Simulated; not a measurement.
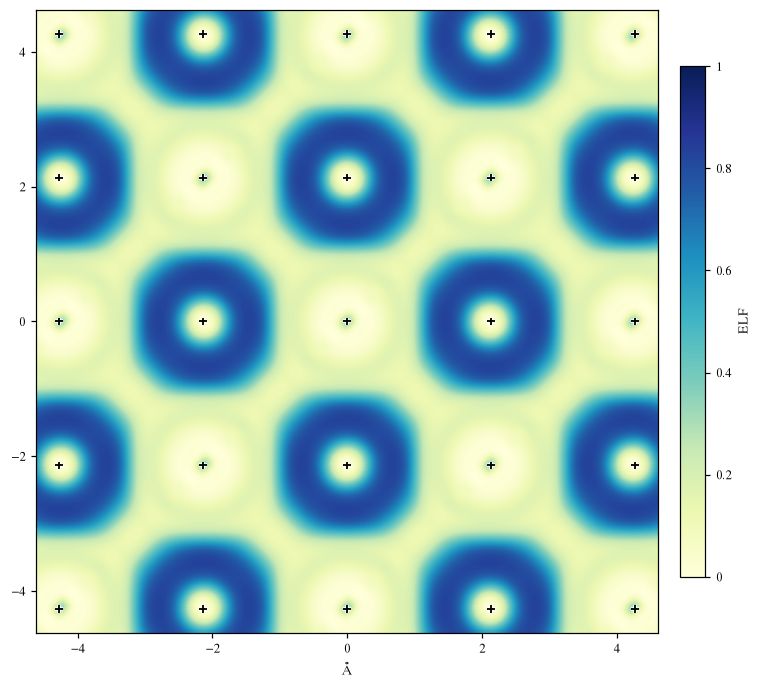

The electron localisation function on a plane through atoms (crosses mark nuclei in the plane).

Method: Kohn-Sham DFT of a periodic cell, r2SCAN0, built-in PAW.

Candidates:
A. TiSi, a = 3.80 Å, b = 3.61 Å, c = 4.28 Å, α = 90.00°, β = 90.00°, γ = 90.00°. Space group Amm2; a structure from a database of computed crystals, not necessarily the ambient phase; computed pressure about −3 GPa in this cell.
B. CdS, a = 5.51 Å, b = 5.51 Å, c = 5.51 Å, α = 90.00°, β = 90.00°, γ = 90.00°. Space group Fm-3m; a structure from a database of computed crystals, not necessarily the ambient phase; computed pressure about −3 GPa in this cell.
C. GaN, a = 4.27 Å, b = 4.27 Å, c = 4.27 Å, α = 90.00°, β = 90.00°, γ = 90.00°. Space group Fm-3m; a structure from a database of computed crystals, not necessarily the ambient phase; computed pressure about −15 GPa in this cell.

Q: Which system is this?

A: Candidate C: GaN on the (100) plane of the conventional cell, which holds Ga and N. Ga–N (2.14 Å): the ELF peaks at about 0.85 in the valence shell of N, 0.7 Å from its nucleus, and is about 0.40 at the midpoint.

Wall-clock times with 2 atoms in the input: r2SCAN0 single point (2 runs), 6.8 to 26 s each; r2SCAN0 band structure, 39 s. They ran on one NVIDIA H100 GPU, with 2 threads of AMD EPYC 7R13 (Zen 3). This isn't a like-for-like benchmark. The hosts were shared, so the times are rough. The program was a development build.
